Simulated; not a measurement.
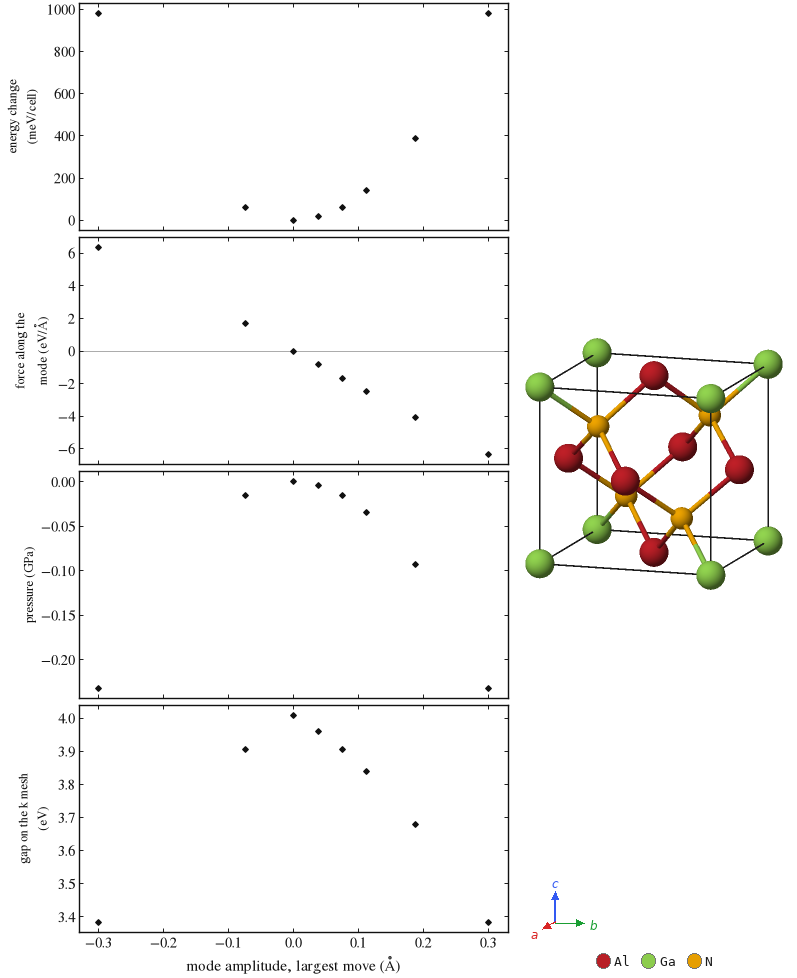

The picture above shows the energy change, force along the mode, pressure and gap on the k mesh against mode amplitude for Al₃GaN₄, space group P-43m (No. 215). The cell is drawn beside the plot.

The given structure:
```
CELL_PARAMETERS angstrom
4.40124 0.00000 0.00000
0.00000 4.40124 0.00000
0.00000 0.00000 4.40124
ATOMIC_POSITIONS crystal
Al 0.50000 0.50000 0.00000
Al 0.50000 0.00000 0.50000
Al 0.00000 0.50000 0.50000
Ga 0.00000 0.00000 0.00000
N 0.74446 0.74446 0.25554
N 0.74446 0.25554 0.74446
N 0.25554 0.74446 0.74446
N 0.25554 0.25554 0.25554
```

Displacement pattern for amplitude 1 (x, y, z for each atom, in the order of the cell):
| atom | x | y | z |
| --- | --- | --- | --- |
| Al1 | 0.00 | −0.29 | 0.00 |
| Al2 | 0.00 | −1.00 | 0.00 |
| Al3 | 0.00 | −0.29 | 0.00 |
| Ga4 | 0.00 | 0.85 | 0.00 |
| N5 | 0.27 | −0.29 | −0.27 |
| N6 | −0.27 | −0.29 | −0.27 |
| N7 | −0.27 | −0.29 | 0.27 |
| N8 | 0.27 | −0.29 | 0.27 |

Calculation: a normal mode of the cell frozen into a crystal at growing amplitude, by plane-wave density functional theory with PAW datasets, free energies less that of the undisturbed cell, pressure positive in compression; scalar-relativistic. Level: r2SCAN, no spin polarisation.

wave cutoff 500 eV; k mesh 6×6×6; occupations Gaussian; smearing width 0.05 eV; k shift (0, 0, 0) (mesh steps); start relaxed.

The points at mode amplitude −0.225, −0.075, 0.15 and 0.3 follow from computed ones by symmetry.

The points at mode amplitude −0.2250 Å, −0.1500 Å, 0.1500 Å, 0.2250 Å and 0.2625 Å are left out of the plot. What values does the calculation give there?

```
mode amplitude, largest move (Å)  energy change (meV/cell)  force along the mode (eV/Å)  pressure (GPa)  gap on the k mesh (eV)
                         -0.2250                     557.9                          4.9          -0.133                   3.587
                         -0.1500                     250.4                          3.3          -0.060                   3.763
                          0.1500                     250.4                         -3.3          -0.060                   3.763
                          0.2250                     557.9                         -4.9          -0.133                   3.587
                          0.2625                     754.6                         -5.6          -0.180                   3.489
```

Timing: 9 of the runs behind this (r2SCAN single point; inputs of 8 atoms) took 11 to 22 s of wall time each (median 17 s), on 2 threads of Arm Neoverse V1 or Intel Xeon Platinum 8259CL (Skylake/Cascade Lake). Launch command: `dft run input.yaml --threads 2 --pin off --max-ram 5120MiB --backend cpu --events-out ev --progress --plain --runs-dir out`. The hosts were shared, so the times are rough. The program was a development build.
